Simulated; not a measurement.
# Geometry relaxation, with input and output: Ti5Al15B (part 1 of 2)

- system: Ti5Al15B (defect cell, 21 atoms in the cell)
- method: DFT PBE, scalar-relativistic, plane waves, PAW, no spin polarisation

The structure derives from a Materials Project entry. It belongs to a series of runs on one base structure; here: B interstitial, charge +0, atoms relaxed. Figures and captions count atoms from 1; the log counts them from 0 in places.

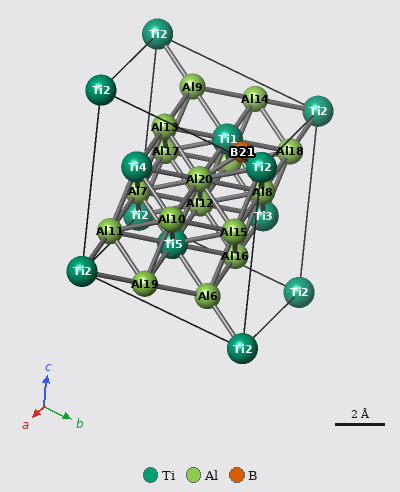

*The structure as given in the input (ball-and-stick view of the cell of the calculation, seen slightly off an axis; atoms are numbered from 1 in the order of the input). An atom can appear more than once, as a periodic image.*

Key numbers

| quantity | value |
| --- | --- |
| outcome | converged |
| electrons treated | 108 |
| free energy | −20723.7102 eV |
| Fermi energy | 9.821 eV |
| gap on the k-point mesh | none (metallic) |
| final volume | 318.76 Å³ |
| largest force (length of the vector) at the end | 0.006 eV/Å |
| hardware | 4 threads of Oxide Virtual Turin-like (Zen 5), 32 GiB of memory available, shared host |
| wall time | 87 s (CPU time 5.5 min) |
| peak memory | 1.3 GiB |

Input
```yaml
crystal:
  lattice:
    - [-5.7680202884, -1.9226734295, 4.311404796]
    - [-1.9226734295, 5.7680202884, -4.311404796]
    - [1.9226734295, -5.7680202884, -4.311404796]
  atoms:
    - { symbol: Ti, position: [0.4, 0.6, 0.8] }
    - { symbol: Ti, position: [0.0, 0.0, 0.0] }
    - { symbol: Ti, position: [0.2, 0.8, 0.4] }
    - { symbol: Ti, position: [0.8, 0.2, 0.6] }
    - { symbol: Ti, position: [0.6, 0.4, 0.2] }
    - { symbol: Al, position: [0.8, 0.7, 0.1] }
    - { symbol: Al, position: [0.4, 0.1, 0.3] }
    - { symbol: Al, position: [0.6, 0.9, 0.7] }
    - { symbol: Al, position: [0.2, 0.3, 0.9] }
    - { symbol: Al, position: [1.0, 0.5, 0.5] }
    - { symbol: Al, position: [0.7, 0.05, 0.15] }
    - { symbol: Al, position: [0.3, 0.45, 0.35] }
    - { symbol: Al, position: [0.5, 0.25, 0.75] }
    - { symbol: Al, position: [0.1, 0.65, 0.95] }
    - { symbol: Al, position: [0.9, 0.85, 0.55] }
    - { symbol: Al, position: [0.5, 0.75, 0.25] }
    - { symbol: Al, position: [0.1, 0.15, 0.45] }
    - { symbol: Al, position: [0.3, 0.95, 0.85] }
    - { symbol: Al, position: [0.9, 0.35, 0.05] }
    - { symbol: Al, position: [0.7, 0.55, 0.65] }
    - { symbol: B, position: [0.6792575293, 0.7817787359, 0.8923961699] }
basis:
  ecutwfc: 420
  xc_grid: 2
kpoints:
  mp_grid: { grid: [4, 4, 4], shift: [0.5, 0.5, 0.5] }
hamiltonian:
  xc: pbe
scf:
  occupations: { method: gaussian, width: 0.1 }
output:
  forces: true
  stress: false
  eigenvalues: true
  write_density: true
  write_potential: true
  elf: true
  volumetric_format: npy
relax:
  adjacent_minimum: "off"
  f_tol: 0.02
  max_steps: 60
```

Launch command:
```bash
dft run input.yaml --threads 4 --pin off --max-ram 10240MiB --backend cpu --events-out ev --progress --plain --runs-dir out
```

The program's output
```
Engine: dft, x86_64-unknown-linux-gnu
Pseudopotentials: kind: paw
Pseudopotential: Ti, paw, valence charge 12, recommended cutoff 420 eV (normal), Ti.paw
Pseudopotential: Al, paw, valence charge 3, recommended cutoff 420 eV (normal), Al.paw
Pseudopotential: B, paw, valence charge 3, recommended cutoff 420 eV (normal), B.paw
Functional definition: PBE
  parameter kappa = 0.804
  parameter beta = 0.06672455060314922
  exchange = pbe_x(kappa = kappa, mu = beta*pi^2/3)
  correlation = pbe_c(beta = beta)
Crystal: 21 atoms, lattice volume = 318.757 Å³
Basis set: ecut = 420 eV, 6339 PW (Γ), exchange–correlation on 100×100×100 points (8 copies of the dense FFT grid, shifted against one another)
Bands: 75, of which v1, the nominal top of the filled ones, is band 54 counted from 1 (53 counted from 0)
Symmetry: 1 space group operations
Space group: P1 (ITA 1), of the structure as read, at distance tolerance 6.8e-5 Å
k-points: 32 of 64 (time reversal used)
Non-local potential: Ti, projectors of the file, l = 0: 3, l = 1: 2, l = 2: 3, l = 3: 1
Non-local potential: Al, projectors of the file, l = 0: 2, l = 1: 2, l = 2: 1
Non-local potential: B, projectors of the file, l = 0: 2, l = 1: 2, l = 2: 1
PAW form: soft (Blöchl's): semilocal exchange-correlation on the pseudo side does not see the compensation charge
PAW one-centre angular grid: Ti, 590 points (default); XC on 64 Gauss nodes
PAW one-centre angular grid: Al, 110 points (default); XC on 64 Gauss nodes
PAW one-centre angular grid: B, 110 points (default); XC on 64 Gauss nodes
Initial density: superposition of atomic densities (neutral atoms: chi_scale 0, normalization atom), corrected by the library's trained network
Initial wavefunctions: pseudopotential atomic-orbital guess
Functional: x = pbe(κ = 0.804, μ = 0.2195149727645171), c = pbe(β = 0.06672455060314922)
SCF iter   1: F=—  HF=-20722.511310 eV  |F-HF|=—  |Δ(HF+E_count)|=         —  Δρ=3.36e-3  dr2=4.50e-2  ethr=1.77e-3  ⟨swp⟩=7.1  Hψ=11587  notcnv=0
preconditioner: auto → Kerker (q_TF=auto, 2.278 Å⁻¹)  [metal: Δε(μ)=0.010 eV  Ē_g=5.603 eV  σ=0.100 eV  W_gap=0.06  n_scr=54 (ndim 8)  ℏωp=17.2 eV  f_vac=0.000  D(μ)=7.34/eV (n_scr^D=42)]
SCF iter   2: F=—  HF=-20722.510479 eV  |F-HF|=—  |Δ(HF+E_count)|=   8.31e-4  Δρ=1.92e-3  dr2=1.49e-2  ethr=4.17e-5  ⟨swp⟩=1.2  Hψ=2796  notcnv=0
SCF iter   3: F=—  HF=-20722.509136 eV  |F-HF|=—  |Δ(HF+E_count)|=   1.34e-3  Δρ=4.72e-4  dr2=9.47e-4  ethr=1.38e-5  ⟨swp⟩=2.0  Hψ=2525  notcnv=0
SCF iter   4: F=—  HF=-20722.508992 eV  |F-HF|=—  |Δ(HF+E_count)|=   1.44e-4  Δρ=1.49e-4  dr2=1.05e-4  ethr=8.76e-7  ⟨swp⟩=2.1  Hψ=2483  notcnv=0
iter 5 did not close the SCF: its close was put off for the readings that it lacked (scf_convergence_deferred on its scf_iter line)
SCF iter   5: F=-20722.508975 eV  HF=-20722.508976 eV  |F-HF|=7.76e-7  |Δ(HF+E_count)|=   1.66e-5  Δρ=2.00e-5  dr2=1.46e-6  ethr=9.75e-8  ⟨swp⟩=2.3  Hψ=2721  notcnv=0
SCF iter   6: F=-20722.508975 eV  HF=-20722.508975 eV  |F-HF|=1.52e-7  |Δ(HF+E_count)|=   2.01e-7  Δρ=7.26e-6  dr2=2.06e-7  ethr=1.35e-9  ⟨swp⟩=13.1  Hψ=17092  notcnv=0
SCF 1 converged in 6 iterations: F = -20722.508975 eV  dr2 = 2.06e-7
  greatest PAW one-centre occupation: 0.999 electrons in one spin orbital (limit 2), on the Ti atom at site 1 (counted from 0), in its partial waves of l = 0
relax step   1: F+E_penalty+E_count = -20722.50897525 eV  Δ(F+E_penalty+E_count) = +0.000e0 eV  max|allowed force component| = 6.921e0 eV/Å  Δτ_max = 0.0000 Å  (6 SCF iters, dr2 threshold 1.00e-5 eV, accepted)
Initial density: handed on by an earlier stage of this run
Initial wavefunctions: those handed on with the density
iter 1 solved again at ethr=1.87e-3 eV; its pass at ethr=3.10e-3 eV (dr2=2.02e0 eV) is discarded
SCF iter   1: F=—  HF=-20723.738288 eV  |F-HF|=—  |Δ(HF+E_count)|=         —  Δρ=1.42e-2  dr2=1.99e0  ethr=1.87e-3  ⟨swp⟩=1.0  Hψ=7947  notcnv=0  defer=418
preconditioner: auto → Kerker (q_TF=auto, 2.278 Å⁻¹)  [metal: Δε(μ)=0.040 eV  Ē_g=5.554 eV  σ=0.100 eV  W_gap=0.22  n_scr=54 (ndim 8)  ℏωp=17.2 eV  f_vac=0.000  D(μ)=7.24/eV (n_scr^D=42)]
SCF iter   2: F=—  HF=-20723.553230 eV  |F-HF|=—  |Δ(HF+E_count)|=   1.85e-1  Δρ=7.20e-3  dr2=5.88e-1  ethr=1.84e-3  ⟨swp⟩=2.0  Hψ=2163  notcnv=0  defer=418
SCF iter   3: F=—  HF=-20723.473820 eV  |F-HF|=—  |Δ(HF+E_count)|=   7.94e-2  Δρ=8.44e-4  dr2=8.74e-3  ethr=5.44e-4  ⟨swp⟩=2.3  Hψ=2929  notcnv=0  defer=418
SCF iter   4: F=—  HF=-20723.472406 eV  |F-HF|=—  |Δ(HF+E_count)|=   1.41e-3  Δρ=2.86e-4  dr2=3.72e-4  ethr=8.09e-6  ⟨swp⟩=2.1  Hψ=3444  notcnv=0  defer=417
iter 5 did not close the SCF: its close was put off for the readings that it lacked (scf_convergence_deferred on its scf_iter line)
SCF iter   5: F=-20723.472299 eV  HF=-20723.472314 eV  |F-HF|=1.50e-5  |Δ(HF+E_count)|=   9.22e-5  Δρ=7.03e-5  dr2=2.20e-5  ethr=3.45e-7  ⟨swp⟩=2.0  Hψ=3285  notcnv=0  defer=417
SCF iter   6: F=-20723.472307 eV  HF=-20723.472309 eV  |F-HF|=1.99e-6  |Δ(HF+E_count)|=   5.69e-6  Δρ=2.39e-5  dr2=2.31e-6  ethr=2.04e-8  ⟨swp⟩=15.3  Hψ=18615  notcnv=0
SCF 2 converged in 6 iterations: F = -20723.472307 eV  dr2 = 2.31e-6
relax step   2: F+E_penalty+E_count = -20723.47230654 eV  Δ(F+E_penalty+E_count) = -9.633e-1 eV  max|allowed force component| = 2.581e0 eV/Å  Δτ_max = 0.1243 Å  (6 SCF iters, dr2 threshold 1.00e-4 eV, accepted)
iter 1 solved again at ethr=3.79e-4 eV; its pass at ethr=3.10e-3 eV (dr2=4.09e-1 eV) is discarded
SCF iter   1: F=—  HF=-20723.783797 eV  |F-HF|=—  |Δ(HF+E_count)|=         —  Δρ=8.00e-3  dr2=4.05e-1  ethr=3.79e-4  ⟨swp⟩=1.0  Hψ=7538  notcnv=0  defer=419
preconditioner: auto → Kerker (q_TF=auto, 2.278 Å⁻¹)  [metal: Δε(μ)=0.042 eV  Ē_g=5.550 eV  σ=0.100 eV  W_gap=0.23  n_scr=54 (ndim 8)  ℏωp=17.2 eV  f_vac=0.000  D(μ)=7.51/eV (n_scr^D=50)]
SCF iter   2: F=—  HF=-20723.729192 eV  |F-HF|=—  |Δ(HF+E_count)|=   5.46e-2  Δρ=4.11e-3  dr2=1.13e-1  ethr=3.75e-4  ⟨swp⟩=1.6  Hψ=2027  notcnv=0  defer=419
SCF iter   3: F=—  HF=-20723.707397 eV  |F-HF|=—  |Δ(HF+E_count)|=   2.18e-2  Δρ=3.79e-4  dr2=9.52e-4  ethr=1.04e-4  ⟨swp⟩=2.1  Hψ=3072  notcnv=0  defer=419
SCF iter   4: F=—  HF=-20723.707180 eV  |F-HF|=—  |Δ(HF+E_count)|=   2.17e-4  Δρ=1.03e-4  dr2=5.31e-5  ethr=8.82e-7  ⟨swp⟩=2.0  Hψ=3530  notcnv=0  defer=419
iter 5 did not close the SCF: its close was put off for the readings that it lacked (scf_convergence_deferred on its scf_iter line)
SCF iter   5: F=-20723.707166 eV  HF=-20723.707168 eV  |F-HF|=1.86e-6  |Δ(HF+E_count)|=   1.24e-5  Δρ=2.33e-5  dr2=2.57e-6  ethr=4.91e-8  ⟨swp⟩=2.1  Hψ=3289  notcnv=0  defer=419
SCF iter   6: F=-20723.707167 eV  HF=-20723.707167 eV  |F-HF|=1.97e-7  |Δ(HF+E_count)|=   6.12e-7  Δρ=7.57e-6  dr2=2.38e-7  ethr=2.38e-9  ⟨swp⟩=14.4  Hψ=17464  notcnv=0
SCF 3 converged in 6 iterations: F = -20723.707167 eV  dr2 = 2.38e-7
relax step   3: F+E_penalty+E_count = -20723.70716702 eV  Δ(F+E_penalty+E_count) = -2.349e-1 eV  max|allowed force component| = 7.392e-2 eV/Å  Δτ_max = 0.0987 Å  (6 SCF iters, dr2 threshold 1.00e-4 eV, accepted)
SCF iter   1: F=—  HF=-20723.710438 eV  |F-HF|=—  |Δ(HF+E_count)|=         —  Δρ=4.97e-4  dr2=1.28e-3  ethr=1.23e-4  ⟨swp⟩=2.0  Hψ=3996  notcnv=0  defer=414
preconditioner: auto → Kerker (q_TF=auto, 2.278 Å⁻¹)  [metal: Δε(μ)=0.046 eV  Ē_g=5.553 eV  σ=0.100 eV  W_gap=0.25  n_scr=54 (ndim 8)  ℏωp=17.2 eV  f_vac=0.000  D(μ)=7.37/eV (n_scr^D=42)]
SCF iter   2: F=—  HF=-20723.710303 eV  |F-HF|=—  |Δ(HF+E_count)|=   1.35e-4  Δρ=2.74e-4  dr2=4.19e-4  ethr=1.19e-6  ⟨swp⟩=1.0  Hψ=2784  notcnv=0  defer=413
SCF iter   3: F=—  HF=-20723.710219 eV  |F-HF|=—  |Δ(HF+E_count)|=   8.37e-5  Δρ=3.26e-5  dr2=6.55e-6  ethr=3.88e-7  ⟨swp⟩=2.1  Hψ=2971  notcnv=0  defer=413
SCF iter   4: F=—  HF=-20723.710152 eV  |F-HF|=—  |Δ(HF+E_count)|=   6.71e-5  Δρ=7.50e-6  dr2=2.78e-7  ethr=6.06e-9  ⟨swp⟩=2.0  Hψ=2998  notcnv=0  defer=413
iter 5 did not close the SCF: its close was put off for the readings that it lacked (scf_convergence_deferred on its scf_iter line)
SCF iter   5: F=-20723.710152 eV  HF=-20723.710152 eV  |F-HF|=5.61e-9  |Δ(HF+E_count)|=   6.90e-8  Δρ=1.62e-6  dr2=1.02e-8  ethr=2.57e-10  ⟨swp⟩=2.0  Hψ=3555  notcnv=0  defer=413
SCF iter   6: F=-20723.710152 eV  HF=-20723.710152 eV  |F-HF|=2.26e-10  |Δ(HF+E_count)|=   2.04e-9  Δρ=4.20e-7  dr2=4.67e-10  ethr=9.43e-12  ⟨swp⟩=11.0  Hψ=14528  notcnv=0
SCF 4 converged in 6 iterations: F = -20723.710152 eV  dr2 = 4.67e-10
  greatest PAW one-centre occupation: 0.999 electrons in one spin orbital (limit 2), on the Ti atom at site 0 (counted from 0), in its partial waves of l = 0
relax step   4: F+E_penalty+E_count = -20723.71015228 eV  Δ(F+E_penalty+E_count) = -2.985e-3 eV  max|allowed force component| = 5.031e-3 eV/Å  Δτ_max = 0.0124 Å  (6 SCF iters, accepted)
```

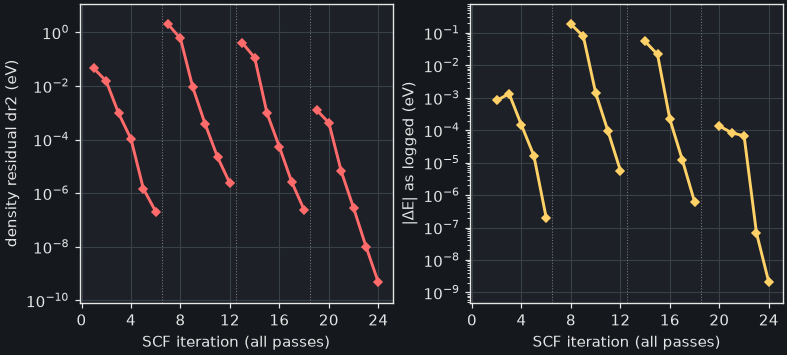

*Convergence of the self-consistent field: density residual dr2 and size of the energy change against the SCF iteration. The dotted lines part the SCF passes of the relaxation: geometry steps, rejected trials and re-solves on a re-selected basis.*

The passes take 6, 6, 6 and 6 iterations.

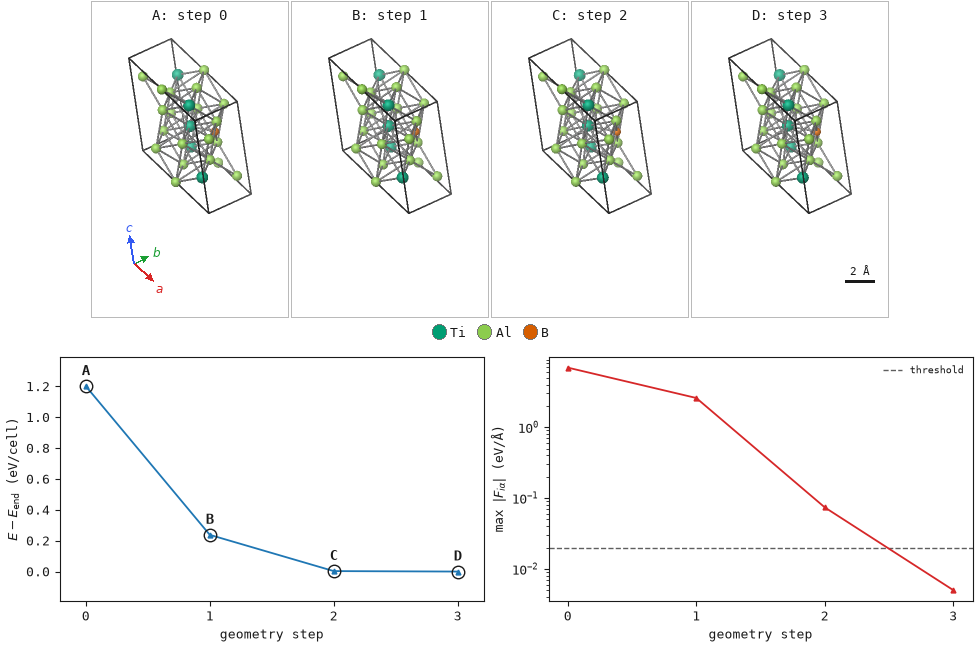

*Frames of the relaxation (ball-and-stick view of the cell of the calculation (origin shifted), seen slightly off an axis) above the curves, on which the letters mark them (the first geometry is step 0 here and step 1 in the log).*

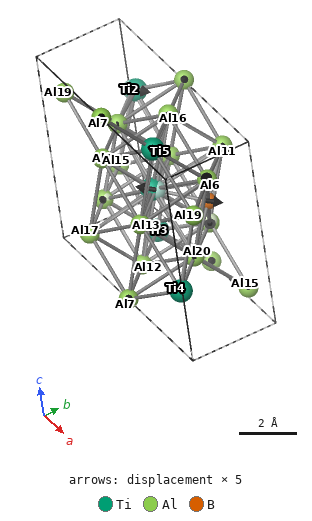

*Start (faint) and end (solid) with the displacements as black arrows, magnified 5 times (ball-and-stick view of the cell of the calculation (origin shifted), seen slightly off an axis).*

The energy falls by 1.201 eV per cell of the calculation in 3 geometry steps. Largest force component: 6.9 eV/Å at the start, 0.005 eV/Å at the end. The atom that moves furthest is Ti1 (0.15 Å). Largest moves by element: Ti 0.15 Å, B 0.14 Å, Al 0.12 Å. The cell doesn't change. Among the contacts that change: Ti1–B21 1.783 → 2.070 Å, Ti1–Al6 2.719 → 2.911 Å, Al6–B21 1.907 → 2.043 Å, Ti1–Al11 2.889 → 3.010 Å. Among the angles that change: Al6–B21–Al8 171.6° → 180.0°, Ti2–B21–Al8 85.3° → 90.1°, Ti1–B21–Al6 94.9° → 90.1°. (Atoms are counted from 1 in the order of the input.)

```
SCF converged after 6 iterations
Free energy (F): -20723.710152 eV
Harris-Foulkes:  -20723.710152 eV  (|F-HF|=2.26e-10)
Internal energy: -20723.673246 eV  (E = F + TS)
E sigma→0 (E₀):  -20723.691699 eV
Entropy (-TS):   -0.036906 eV (-1.757 meV/atom)
Fermi energy:    9.821374 eV
--- Per-component energies (eV) ---
  E_band       = -732.233317
  E_kinetic    = 1776.892202
  E_local      = -6043.608027  (includes V_loc(G=0)·N_el)
  E_nonlocal   = 213.371712
  E_hartree    = 2668.245415
  E_xc         = -1125.910293
  E_vxc        = -1096.040424  (∫ρ·V_xc dr)
  E_paw        = -12332.993256  (= ΣΔE_a)
  E_vpaw       = -919.339703  (= ΣTr[D̂ρ^β])
  E_aug_tail   = 0.000580  (compensation charges beyond the density's cutoff)
  E_ewald      = -5879.671580
  E_smearing   = -0.036906  (= −TS)
  E_closure    = 0.000000  (closes the sum)
  Σ components = -20723.710152   (vs F -20723.710152, Δ=0.00e0)
--- Forces (eV/Å), atoms counted from 1 ---
  atom   1  Ti    -0.00091683     0.00142683    -0.00015267
  atom   2  Ti     0.00033784    -0.00191922     0.00047550
  atom   3  Ti    -0.00022919     0.00072688    -0.00010697
  atom   4  Ti    -0.00413186     0.00409331     0.00007641
  atom   5  Ti     0.00391182    -0.00503153    -0.00007370
  atom   6  Al    -0.00058960     0.00337250     0.00068892
  atom   7  Al     0.00176613     0.00188463     0.00032904
  atom   8  Al     0.00152413    -0.00150941     0.00079564
  atom   9  Al    -0.00025659    -0.00043563     0.00018153
  atom  10  Al    -0.00219311    -0.00216989    -0.00019425
  atom  11  Al     0.00022716    -0.00008218    -0.00445995
  atom  12  Al    -0.00013860    -0.00118166    -0.00172402
  atom  13  Al    -0.00017079    -0.00222522    -0.00043456
  atom  14  Al     0.00030101     0.00102857    -0.00176825
  atom  15  Al    -0.00010452     0.00198899    -0.00092401
  atom  16  Al    -0.00051512    -0.00256073     0.00081530
  atom  17  Al     0.00018324     0.00072081     0.00139142
  atom  18  Al    -0.00051842    -0.00062301     0.00157226
  atom  19  Al     0.00027972     0.00237706     0.00103366
  atom  20  Al     0.00091444    -0.00034682     0.00401479
  atom  21  B      0.00032007     0.00046443    -0.00153947
  max |Σ_I F_I| component: 3.38e-6 eV/Å
--- Band table (eV; the first three rows and the last of 32) ---
```
